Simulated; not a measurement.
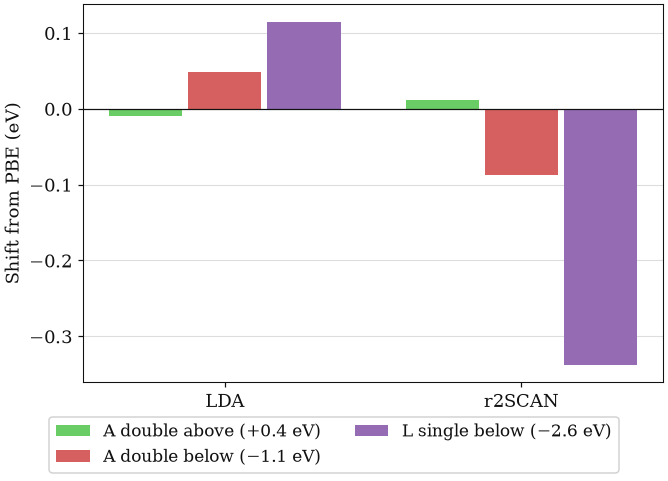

Levels near the Fermi level of AlB2-type HfB₂, space group P6/mmm (No. 191), 3 atoms in the cell (a = 3.140 Å, c = 3.480 Å (hexagonal axes)), a metal, by three methods on one cell, as shifts from PBE. Each level is counted from the Fermi level of its run and named by k point, degeneracy (spin aside) and side; the legend gives its PBE energy.

**Which method departs most from PBE, and how?**

r2SCAN: it moves A double above by +0.01 eV, A double below by −0.09 eV and L single below by −0.34 eV. At these levels the other method stays within 0.12 eV of PBE.

| method | A double above (eV) | A double below (eV) | L single below (eV) |
| --- | --- | --- | --- |
| LDA | 0.39 | −1.01 | −2.47 |
| PBE | 0.40 | −1.06 | −2.59 |
| r2SCAN | 0.41 | −1.14 | −2.93 |

Settings. LDA: all-electron LAPW, 10×10×8 k mesh, Fermi-Dirac smearing of 0.05 eV. PBE: all-electron LAPW, 10×10×8 k mesh, Fermi-Dirac smearing of 0.05 eV. r2SCAN: all-electron LAPW, 10×10×8 k mesh, Fermi-Dirac smearing of 0.05 eV. No run carries moments or holds spin-orbit coupling.

Spin-orbit coupling is left out, which matters for Hf. The Fermi levels are those of this mesh and smearing.

Wall-clock times with 3 atoms in the input: PBE single point, 5.5 s on 2 threads of Intel Xeon 6975P-C (Granite Rapids); LDA single point, 7.5 s on 2 threads of Arm Neoverse V2; r2SCAN single point, 7.8 s on 2 threads of Arm Neoverse V2. Each time covers all that its run computed. The hosts were shared with other jobs. The program was a development build.
